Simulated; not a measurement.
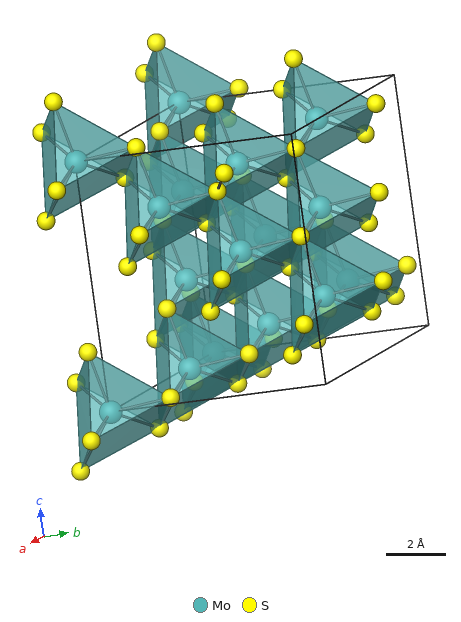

The structure as given in the input (polyhedral view of the cell of the calculation, seen slightly off an axis; polyhedra are completed across the faces of the cell). An atom can appear more than once, as a periodic image.

## Geometry relaxation of Mo$_{13}$S$_{27}$ (charge −2) (part 1 of 3)

- system: Mo$_{13}$S$_{27}$ (defect cell, 40 atoms in the cell, total charge −2)
- method: DFT PBE, scalar-relativistic, plane waves, PAW, no spin polarisation

The structure derives from a Materials Project entry. It belongs to a series of runs on one base structure; here: S interstitial, charge -2, atoms relaxed at the host's cell.

### Log
```
Engine: dft, x86_64-unknown-linux-gnu
Pseudopotentials: kind: paw
Pseudopotential: Mo, paw, valence charge 14, recommended cutoff 420 eV (normal), Mo.paw
Pseudopotential: S, paw, valence charge 6, recommended cutoff 420 eV (normal), S.paw
Functional definition: PBE
  parameter kappa = 0.804
  parameter beta = 0.06672455060314922
  exchange = pbe_x(kappa = kappa, mu = beta*pi^2/3)
  correlation = pbe_c(beta = beta)
Crystal: 40 atoms, lattice volume = 849.603 Å³
Basis set: ecut = 420 eV, 16615 PW (Γ), exchange–correlation on 144×144×144 points (8 copies of the dense FFT grid, shifted against one another)
Bands: 213, of which v1, the nominal top of the filled ones, is band 173 counted from 1 (172 counted from 0)
Symmetry: 1 space group operations
Space group: P1 (ITA 1), of the structure as read, at distance tolerance 9.5e-5 Å
k-points: 4 of 8 (time reversal used)
Non-local potential: Mo, projectors of the file, l = 0: 3, l = 1: 2, l = 2: 2, l = 3: 1
Non-local potential: S, projectors of the file, l = 0: 2, l = 1: 2, l = 2: 2
PAW form: soft (Blöchl's): semilocal exchange-correlation on the pseudo side does not see the compensation charge
PAW one-centre angular grid: Mo, 590 points (default); XC on 64 Gauss nodes
PAW one-centre angular grid: S, 110 points (default); XC on 64 Gauss nodes
Initial density: superposition of atomic densities (neutral atoms scaled as one to the charged cell's electrons: chi_scale 0, normalization atom), corrected by the library's trained network
Initial wavefunctions: pseudopotential atomic-orbital guess
Functional: x = pbe(κ = 0.804, μ = 0.2195149727645171), c = pbe(β = 0.06672455060314922)
SCF iter   1: F=—  HF=-88800.748256 eV  |F-HF|=—  |Δ(HF+E_count)|=         —  Δρ=2.21e-2  dr2=1.51e1  ethr=1.77e-3  ⟨swp⟩=7.0  Hψ=3296  notcnv=0  defer=10
preconditioner: auto → Resta (q_TF=auto, 2.349 Å⁻¹)  ε∞=7.3  [insulator: Δε(μ)=0.380 eV  Ē_g=7.898 eV  σ=0.010 eV  W_gap=1.00  n_scr=208 (ndim 8)  ℏωp=19.8 eV  f_vac=0.167  D(μ)=0.00/eV (n_scr^D=0)  ε∞_Penn≈7.3]
SCF iter   2: F=—  HF=-88799.020728 eV  |F-HF|=—  |Δ(HF+E_count)|=    1.73e0  Δρ=1.09e-2  dr2=1.65e0  ethr=1.77e-3  ⟨swp⟩=3.0  Hψ=1352  notcnv=0  defer=119
SCF iter   3: F=—  HF=-88798.796095 eV  |F-HF|=—  |Δ(HF+E_count)|=   2.25e-1  Δρ=3.29e-3  dr2=2.72e-1  ethr=4.77e-4  ⟨swp⟩=3.5  Hψ=1142  notcnv=0  defer=119
SCF iter   4: F=—  HF=-88798.776572 eV  |F-HF|=—  |Δ(HF+E_count)|=   1.95e-2  Δρ=3.22e-3  dr2=2.39e-1  ethr=7.87e-5  ⟨swp⟩=5.2  Hψ=1200  notcnv=0  defer=119
SCF iter   5: F=—  HF=-88798.754217 eV  |F-HF|=—  |Δ(HF+E_count)|=   2.24e-2  Δρ=8.46e-4  dr2=1.28e-2  ethr=6.90e-5  ⟨swp⟩=2.8  Hψ=1024  notcnv=0  defer=119
SCF iter   6: F=—  HF=-88798.755287 eV  |F-HF|=—  |Δ(HF+E_count)|=   1.07e-3  Δρ=5.50e-4  dr2=8.90e-3  ethr=3.69e-6  ⟨swp⟩=3.5  Hψ=1264  notcnv=0  defer=119
SCF iter   7: F=—  HF=-88798.755215 eV  |F-HF|=—  |Δ(HF+E_count)|=   7.12e-5  Δρ=3.93e-4  dr2=3.98e-3  ethr=2.57e-6  ⟨swp⟩=2.5  Hψ=1094  notcnv=0  defer=119
SCF iter   8: F=—  HF=-88798.755378 eV  |F-HF|=—  |Δ(HF+E_count)|=   1.63e-4  Δρ=1.47e-4  dr2=4.19e-4  ethr=1.15e-6  ⟨swp⟩=2.0  Hψ=971  notcnv=0  defer=119
SCF iter   9: F=—  HF=-88798.755566 eV  |F-HF|=—  |Δ(HF+E_count)|=   1.88e-4  Δρ=1.45e-4  dr2=5.04e-4  ethr=1.21e-7  ⟨swp⟩=2.2  Hψ=1114  notcnv=0  defer=119
SCF iter  10: F=—  HF=-88798.755576 eV  |F-HF|=—  |Δ(HF+E_count)|=   9.62e-6  Δρ=4.56e-5  dr2=2.80e-5  ethr=1.21e-7  ⟨swp⟩=2.0  Hψ=974  notcnv=0  defer=119
SCF iter  11: F=-88798.755598 eV  HF=-88798.755604 eV  |F-HF|=5.93e-6  |Δ(HF+E_count)|=   2.81e-5  Δρ=2.60e-5  dr2=1.37e-5  ethr=4.52e-9  ⟨swp⟩=19.0  Hψ=7847  notcnv=0
SCF 1 converged in 11 iterations: F = -88798.755598 eV  dr2 = 1.37e-5
  greatest PAW one-centre occupation: 0.998 electrons in one spin orbital (limit 2), on the Mo atom at site 12 (counted from 0), in its partial waves of l = 0
relax step   1: F+E_penalty+E_count = -88798.75559774 eV  Δ(F+E_penalty+E_count) = +0.000e0 eV  max|allowed force component| = 6.674e-1 eV/Å  Δτ_max = 0.0000 Å  (11 SCF iters, dr2 threshold 1.56e-5 eV, accepted)
Initial density: handed on by an earlier stage of this run
Initial wavefunctions: those handed on with the density
iter 1 solved again at ethr=8.76e-5 eV; its pass at ethr=3.10e-3 eV (dr2=3.03e-1 eV) is discarded
SCF iter   1: F=—  HF=-88798.889981 eV  |F-HF|=—  |Δ(HF+E_count)|=         —  Δρ=6.06e-3  dr2=3.05e-1  ethr=8.76e-5  ⟨swp⟩=2.0  Hψ=2902  notcnv=0  defer=134
preconditioner: auto → Resta (q_TF=auto, 2.349 Å⁻¹)  ε∞=7.7  [insulator: Δε(μ)=0.473 eV  Ē_g=7.678 eV  σ=0.010 eV  W_gap=1.00  n_scr=208 (ndim 8)  ℏωp=19.8 eV  f_vac=0.159  D(μ)=0.00/eV (n_scr^D=0)  ε∞_Penn≈7.7]
SCF iter   2: F=—  HF=-88798.846709 eV  |F-HF|=—  |Δ(HF+E_count)|=   4.33e-2  Δρ=3.45e-3  dr2=7.46e-2  ethr=8.76e-5  ⟨swp⟩=4.8  Hψ=1250  notcnv=0  defer=134
SCF iter   3: F=—  HF=-88798.840968 eV  |F-HF|=—  |Δ(HF+E_count)|=   5.74e-3  Δρ=1.93e-3  dr2=6.62e-2  ethr=2.16e-5  ⟨swp⟩=5.5  Hψ=1335  notcnv=0  defer=134
SCF iter   4: F=—  HF=-88798.835416 eV  |F-HF|=—  |Δ(HF+E_count)|=   5.55e-3  Δρ=4.38e-4  dr2=1.86e-3  ethr=1.91e-5  ⟨swp⟩=4.0  Hψ=1032  notcnv=0  defer=130
SCF iter   5: F=—  HF=-88798.836785 eV  |F-HF|=—  |Δ(HF+E_count)|=   1.37e-3  Δρ=3.29e-4  dr2=2.42e-3  ethr=5.37e-7  ⟨swp⟩=2.0  Hψ=1214  notcnv=0  defer=130
SCF iter   6: F=—  HF=-88798.836607 eV  |F-HF|=—  |Δ(HF+E_count)|=   1.78e-4  Δρ=9.66e-5  dr2=1.71e-4  ethr=5.37e-7  ⟨swp⟩=2.0  Hψ=1072  notcnv=0  defer=130
SCF iter   7: F=—  HF=-88798.836614 eV  |F-HF|=—  |Δ(HF+E_count)|=   6.93e-6  Δρ=4.80e-5  dr2=5.04e-5  ethr=4.95e-8  ⟨swp⟩=2.0  Hψ=1180  notcnv=0  defer=130
SCF iter   8: F=-88798.836601 eV  HF=-88798.836616 eV  |F-HF|=1.50e-5  |Δ(HF+E_count)|=   2.27e-6  Δρ=3.22e-5  dr2=2.42e-5  ethr=8.05e-9  ⟨swp⟩=20.0  Hψ=8788  notcnv=0
SCF 2 converged in 8 iterations: F = -88798.836601 eV  dr2 = 2.42e-5
  greatest PAW one-centre occupation: 0.998 electrons in one spin orbital (limit 2), on the Mo atom at site 11 (counted from 0), in its partial waves of l = 0
relax step   2: F+E_penalty+E_count = -88798.83660136 eV  Δ(F+E_penalty+E_count) = -8.100e-2 eV  max|allowed force component| = 3.653e-1 eV/Å  Δτ_max = 0.1295 Å  (8 SCF iters, dr2 threshold 2.78e-5 eV, accepted)
SCF iter   1: F=—  HF=-88798.904739 eV  |F-HF|=—  |Δ(HF+E_count)|=         —  Δρ=2.76e-3  dr2=6.96e-2  ethr=1.85e-4  ⟨swp⟩=4.0  Hψ=1652  notcnv=0  defer=126
preconditioner: auto → Resta (q_TF=auto, 2.349 Å⁻¹)  ε∞=7.7  [insulator: Δε(μ)=0.353 eV  Ē_g=7.676 eV  σ=0.010 eV  W_gap=1.00  n_scr=208 (ndim 8)  ℏωp=19.8 eV  f_vac=0.159  D(μ)=0.00/eV (n_scr^D=0)  ε∞_Penn≈7.7]
SCF iter   2: F=—  HF=-88798.895821 eV  |F-HF|=—  |Δ(HF+E_count)|=   8.92e-3  Δρ=1.64e-3  dr2=2.08e-2  ethr=2.01e-5  ⟨swp⟩=2.8  Hψ=1407  notcnv=0  defer=120
SCF iter   3: F=—  HF=-88798.894590 eV  |F-HF|=—  |Δ(HF+E_count)|=   1.23e-3  Δρ=9.91e-4  dr2=1.71e-2  ethr=6.01e-6  ⟨swp⟩=4.2  Hψ=1317  notcnv=0  defer=120
SCF iter   4: F=—  HF=-88798.893143 eV  |F-HF|=—  |Δ(HF+E_count)|=   1.45e-3  Δρ=2.48e-4  dr2=8.28e-4  ethr=4.95e-6  ⟨swp⟩=2.8  Hψ=1016  notcnv=0  defer=120
SCF iter   5: F=—  HF=-88798.894353 eV  |F-HF|=—  |Δ(HF+E_count)|=   1.21e-3  Δρ=1.75e-4  dr2=6.82e-4  ethr=2.39e-7  ⟨swp⟩=2.0  Hψ=1232  notcnv=0  defer=120
SCF iter   6: F=—  HF=-88798.894312 eV  |F-HF|=—  |Δ(HF+E_count)|=   4.16e-5  Δρ=5.74e-5  dr2=4.76e-5  ethr=1.97e-7  ⟨swp⟩=2.0  Hψ=919  notcnv=0  defer=120
SCF iter   7: F=—  HF=-88798.894317 eV  |F-HF|=—  |Δ(HF+E_count)|=   5.18e-6  Δρ=3.61e-5  dr2=2.88e-5  ethr=1.38e-8  ⟨swp⟩=2.0  Hψ=1216  notcnv=0  defer=120
SCF iter   8: F=-88798.894316 eV  HF=-88798.894316 eV  |F-HF|=4.47e-7  |Δ(HF+E_count)|=   5.58e-7  Δρ=1.43e-5  dr2=3.78e-6  ethr=2.41e-9  ⟨swp⟩=15.5  Hψ=7632  notcnv=0
SCF 3 converged in 8 iterations: F = -88798.894316 eV  dr2 = 3.78e-6
  greatest PAW one-centre occupation: 0.998 electrons in one spin orbital (limit 2), on the Mo atom at site 7 (counted from 0), in its partial waves of l = 0
relax step   3: F+E_penalty+E_count = -88798.89431597 eV  Δ(F+E_penalty+E_count) = -5.771e-2 eV  max|allowed force component| = 1.314e-1 eV/Å  Δτ_max = 0.0587 Å  (8 SCF iters, dr2 threshold 8.34e-6 eV, accepted)
SCF iter   1: F=—  HF=-88798.895368 eV  |F-HF|=—  |Δ(HF+E_count)|=         —  Δρ=3.96e-4  dr2=1.61e-3  ethr=4.18e-6  ⟨swp⟩=2.8  Hψ=1549  notcnv=0  defer=120
preconditioner: auto → Resta (q_TF=auto, 2.349 Å⁻¹)  ε∞=7.7  [insulator: Δε(μ)=0.365 eV  Ē_g=7.675 eV  σ=0.010 eV  W_gap=1.00  n_scr=208 (ndim 8)  ℏωp=19.8 eV  f_vac=0.159  D(μ)=0.00/eV (n_scr^D=0)  ε∞_Penn≈7.7]
SCF iter   2: F=—  HF=-88798.896385 eV  |F-HF|=—  |Δ(HF+E_count)|=   1.02e-3  Δρ=2.39e-4  dr2=5.31e-4  ethr=4.66e-7  ⟨swp⟩=2.0  Hψ=988  notcnv=0  defer=120
SCF iter   3: F=—  HF=-88798.896345 eV  |F-HF|=—  |Δ(HF+E_count)|=   4.03e-5  Δρ=1.46e-4  dr2=3.18e-4  ethr=1.54e-7  ⟨swp⟩=2.0  Hψ=1198  notcnv=0  defer=120
SCF iter   4: F=—  HF=-88798.896319 eV  |F-HF|=—  |Δ(HF+E_count)|=   2.62e-5  Δρ=3.05e-5  dr2=1.13e-5  ethr=9.20e-8  ⟨swp⟩=2.0  Hψ=1008  notcnv=0  defer=120
SCF iter   5: F=—  HF=-88798.896319 eV  |F-HF|=—  |Δ(HF+E_count)|=   5.90e-7  Δρ=2.12e-5  dr2=8.94e-6  ethr=6.46e-10  ⟨swp⟩=15.8  Hψ=7270  notcnv=0
SCF iter   6: F=-88798.896319 eV  HF=-88798.896319 eV  |F-HF|=4.38e-8  |Δ(HF+E_count)|=   5.05e-7  Δρ=6.09e-6  dr2=4.72e-7  ethr=6.46e-10  ⟨swp⟩=8.0  Hψ=6066  notcnv=0
SCF 4 converged in 6 iterations: F = -88798.896319 eV  dr2 = 4.72e-7
relax step   4: F+E_penalty+E_count = -88798.89631885 eV  Δ(F+E_penalty+E_count) = -2.003e-3 eV  max|allowed force component| = 3.511e-2 eV/Å  Δτ_max = 0.0071 Å  (6 SCF iters, dr2 threshold 2.23e-6 eV, accepted)
SCF iter   1: F=—  HF=-88798.895443 eV  |F-HF|=—  |Δ(HF+E_count)|=         —  Δρ=2.57e-4  dr2=4.35e-4  ethr=3.36e-6  ⟨swp⟩=3.0  Hψ=1540  notcnv=0  defer=120
preconditioner: auto → Resta (q_TF=auto, 2.349 Å⁻¹)  ε∞=7.7  [insulator: Δε(μ)=0.367 eV  Ē_g=7.675 eV  σ=0.010 eV  W_gap=1.00  n_scr=208 (ndim 8)  ℏωp=19.8 eV  f_vac=0.159  D(μ)=0.00/eV (n_scr^D=0)  ε∞_Penn≈7.7]
SCF iter   2: F=—  HF=-88798.895381 eV  |F-HF|=—  |Δ(HF+E_count)|=   6.21e-5  Δρ=1.49e-4  dr2=1.85e-4  ethr=1.26e-7  ⟨swp⟩=2.0  Hψ=1464  notcnv=0  defer=120
SCF iter   3: F=—  HF=-88798.895378 eV  |F-HF|=—  |Δ(HF+E_count)|=   3.34e-6  Δρ=1.02e-4  dr2=1.96e-4  ethr=5.35e-8  ⟨swp⟩=2.0  Hψ=1112  notcnv=0  defer=120
SCF iter   4: F=—  HF=-88798.895356 eV  |F-HF|=—  |Δ(HF+E_count)|=   2.18e-5  Δρ=2.01e-5  dr2=7.16e-6  ethr=5.35e-8  ⟨swp⟩=2.0  Hψ=952  notcnv=0  defer=120
SCF iter   5: F=—  HF=-88798.896532 eV  |F-HF|=—  |Δ(HF+E_count)|=   1.18e-3  Δρ=1.65e-5  dr2=6.20e-6  ethr=2.07e-9  ⟨swp⟩=2.0  Hψ=1112  notcnv=0  defer=120
SCF iter   6: F=—  HF=-88798.896532 eV  |F-HF|=—  |Δ(HF+E_count)|=   3.08e-7  Δρ=5.25e-6  dr2=4.69e-7  ethr=1.79e-9  ⟨swp⟩=2.0  Hψ=945  notcnv=0  defer=120
SCF iter   7: F=—  HF=-88798.896532 eV  |F-HF|=—  |Δ(HF+E_count)|=   1.76e-7  Δρ=4.79e-6  dr2=5.20e-7  ethr=1.36e-10  ⟨swp⟩=2.5  Hψ=1218  notcnv=0  defer=120
SCF iter   8: F=-88798.896532 eV  HF=-88798.896532 eV  |F-HF|=1.51e-8  |Δ(HF+E_count)|=   5.79e-9  Δρ=1.57e-6  dr2=5.59e-8  ethr=2.89e-11  ⟨swp⟩=11.2  Hψ=6345  notcnv=0
SCF 5 converged in 8 iterations: F = -88798.896532 eV  dr2 = 5.59e-8
  greatest PAW one-centre occupation: 0.998 electrons in one spin orbital (limit 2), on the Mo atom at site 6 (counted from 0), in its partial waves of l = 0
relax step   5: F+E_penalty+E_count = -88798.89653175 eV  Δ(F+E_penalty+E_count) = -2.129e-4 eV  max|allowed force component| = 1.135e-2 eV/Å  Δτ_max = 0.0144 Å  (8 SCF iters, accepted)
```

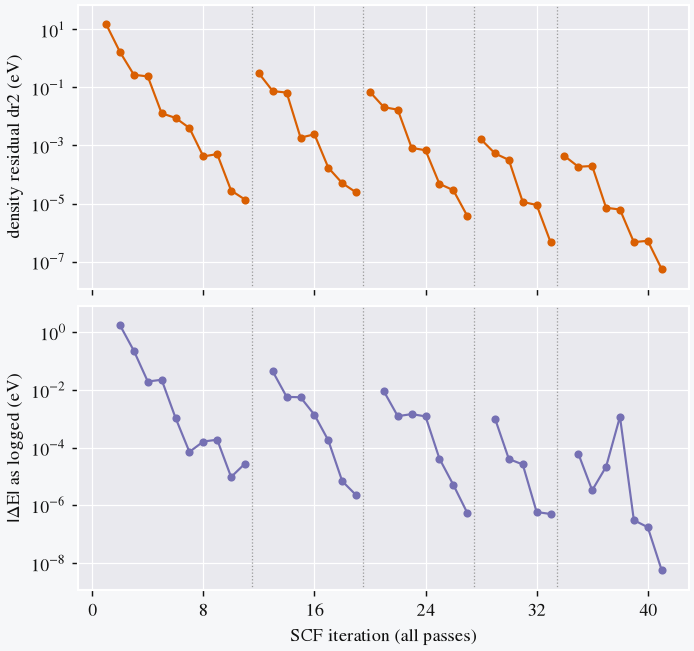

Convergence of the self-consistent field: density residual dr2 and size of the energy change against the SCF iteration. The dotted lines part the SCF passes of the relaxation: geometry steps, rejected trials and re-solves on a re-selected basis. The 5 passes take 6 to 11 iterations each, 41 in all.

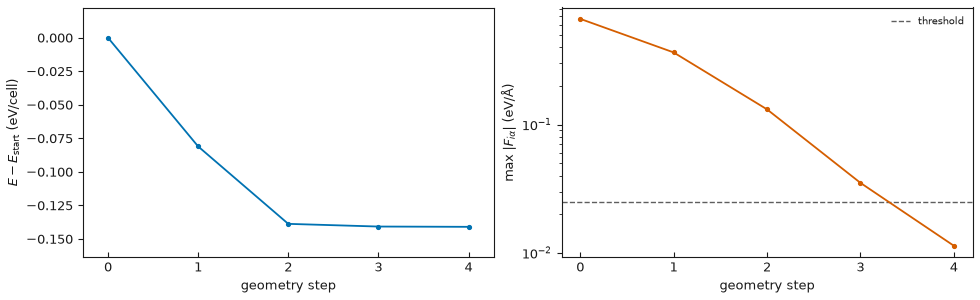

Progress of the relaxation, step by step (the first geometry is step 0 here and step 1 in the log).

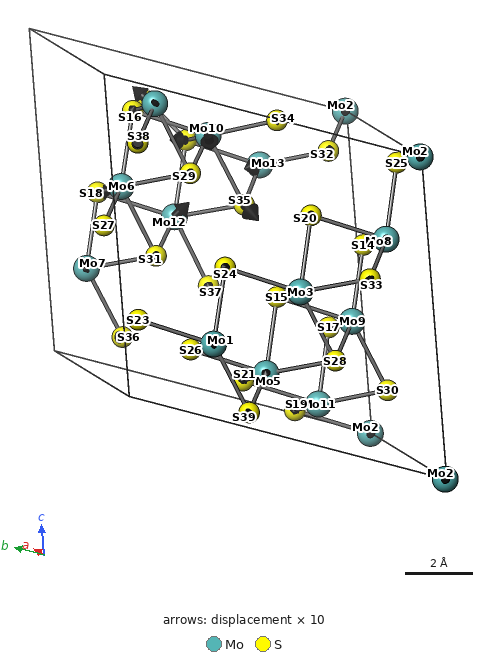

The starting structure with the displacements as black arrows, magnified 10 times (ball-and-stick view of the cell of the calculation, seen at an oblique angle). Over 4 geometry steps the energy falls by 0.141 eV per cell of the calculation. The largest force component goes from 0.67 to 0.011 eV/Å. The atom that moves furthest is S35 (0.080 Å). By element the largest moves are S 0.080 Å, Mo 0.068 Å. The cell doesn't change. Among the contacts that change: Mo12–S22 2.417 → 2.374 Å, Mo13–S32 2.386 → 2.423 Å, Mo10–S16 2.415 → 2.445 Å, Mo10–S21 2.430 → 2.448 Å. Among the angles that change: S22–Mo12–S35 81.1° → 86.0°, S22–Mo13–S35 81.9° → 86.0°, Mo12–S22–S40 128.7° → 132.3°. (Atoms are counted from 1 in the order of the input.)

```
SCF converged after 8 iterations
Free energy (F): -88798.896532 eV
Harris-Foulkes:  -88798.896532 eV  (|F-HF|=1.51e-8)
Internal energy: -88798.896532 eV  (E = F + TS)
E sigma→0 (E₀):  -88798.896532 eV
Fermi energy:    9.290974 eV
--- Per-component energies (eV) ---
  E_band       = -2868.568327
  E_kinetic    = 8661.091128
  E_local      = -37206.197749  (includes V_loc(G=0)·N_el)
  E_nonlocal   = 2624.789171
  E_hartree    = 15213.011666
  E_xc         = -5033.240420
  E_vxc        = -5372.317345  (∫ρ·V_xc dr)
  E_paw        = -57823.238422  (= ΣΔE_a)
  E_vpaw       = -2001.973247  (= ΣTr[D̂ρ^β])
  E_aug_tail   = 0.000575  (compensation charges beyond the density's cutoff)
  E_ewald      = -15235.112481
  E_smearing   = -0.000000  (= −TS)
  E_closure    = -0.000000  (closes the sum)
  E_deformation_potential = -28.488251  (in the stress; not in F)
  Σ components = -88798.896532   (vs F -88798.896532, Δ=0.00e0)
--- Forces (eV/Å), atoms counted from 1 ---
  atom   1  Mo     0.00299582     0.00279036     0.00186163
  atom   2  Mo    -0.00256461    -0.00456151     0.00522231
  atom   3  Mo    -0.00222532    -0.01135162    -0.00487571
  atom   4  Mo     0.00135002     0.00782733     0.00383559
  atom   5  Mo    -0.00550865     0.00267363     0.00339625
  atom   6  Mo     0.00618754     0.00431712    -0.00066673
  atom   7  Mo    -0.00165039    -0.00808478     0.00035510
  atom   8  Mo     0.00518805    -0.00218759    -0.00506329
  atom   9  Mo    -0.00053259    -0.00141626    -0.00169230
  atom  10  Mo    -0.00244227    -0.00413512    -0.00409802
  atom  11  Mo    -0.00294739     0.00107100    -0.00205524
  atom  12  Mo    -0.00272138     0.00128813    -0.00302493
  atom  13  Mo     0.00532516     0.00082827    -0.00460764
  atom  14  S      0.00052260    -0.00085603    -0.00108183
  atom  15  S     -0.00067148    -0.00101208    -0.00002067
  atom  16  S      0.00079076     0.00032971    -0.00160618
  atom  17  S     -0.00032445    -0.00026148    -0.00046496
  atom  18  S      0.00022975     0.00434162    -0.00034779
  atom  19  S      0.00009697     0.00215153     0.00016700
  atom  20  S      0.00060119    -0.00381000     0.00119483
  atom  21  S     -0.00091066     0.00046515    -0.00102119
  atom  22  S     -0.00012913    -0.00324111     0.00585699
  atom  23  S      0.00021409     0.00212674    -0.00022498
  atom  24  S     -0.00077954    -0.00344725    -0.00103086
  atom  25  S      0.00020873    -0.00001787    -0.00275117
  atom  26  S      0.00068342    -0.00003876    -0.00230978
  atom  27  S     -0.00059594    -0.00000892    -0.00035878
  atom  28  S      0.00110938    -0.00017199    -0.00057248
  atom  29  S     -0.00353758     0.00349380     0.00217664
  atom  30  S     -0.00042976     0.00047394    -0.00060445
  atom  31  S     -0.00104456     0.00094996     0.00193738
  atom  32  S      0.00103897    -0.00063221     0.00028354
  atom  33  S     -0.00037389     0.00108376     0.00068206
  atom  34  S      0.00332757     0.00043787     0.00074506
  atom  35  S      0.00082479    -0.00071376     0.00334380
  atom  36  S     -0.00031926     0.00176780    -0.00012928
  atom  37  S     -0.00029959    -0.00059653     0.00077050
  atom  38  S     -0.00212123     0.00520942     0.00111498
  atom  39  S      0.00185116     0.00316764     0.00344456
  atom  40  S     -0.00041698    -0.00025694     0.00221614
  max |Σ_I F_I| component: 7.06e-6 eV/Å
--- Charged-cell corrections in eV (Makov–Payne, q = -2.000 e, ε = [12.869, 12.869, 3.268]) ---
  F (periodic)     = -88798.896532  (uncorrected; the corrections below are reported, never added to it)
  E_corr1          = +1.028513  (monopole, q²α_M/2ε̄L, of the cell on which ε is isotropic)
  F Makov-Payne    = -88797.868019  (F + E_corr1; no measured alignment; for a localised charge, not one spread in a band: unchecked)
  no potential alignment in this run, which stands beside a crystal: run the host's input off dft write-host-input, and read the two finished runs by dft place-levels (neither reads a slab, a wire or a sheet, whose cell leaves a vacuum)
--- Band table (eV) ---
```

The PBE relaxation behind this (40 atoms in its input) took 99 s of wall time on 4 threads of Intel Xeon 6975P-C (Granite Rapids), with a peak memory of 3.4 GiB. Command: `dft run input.yaml --threads 4 --pin off --max-ram 10240MiB --backend cpu --events-out ev --progress --plain --runs-dir out`. The machine was shared with other jobs. The program was a development build.
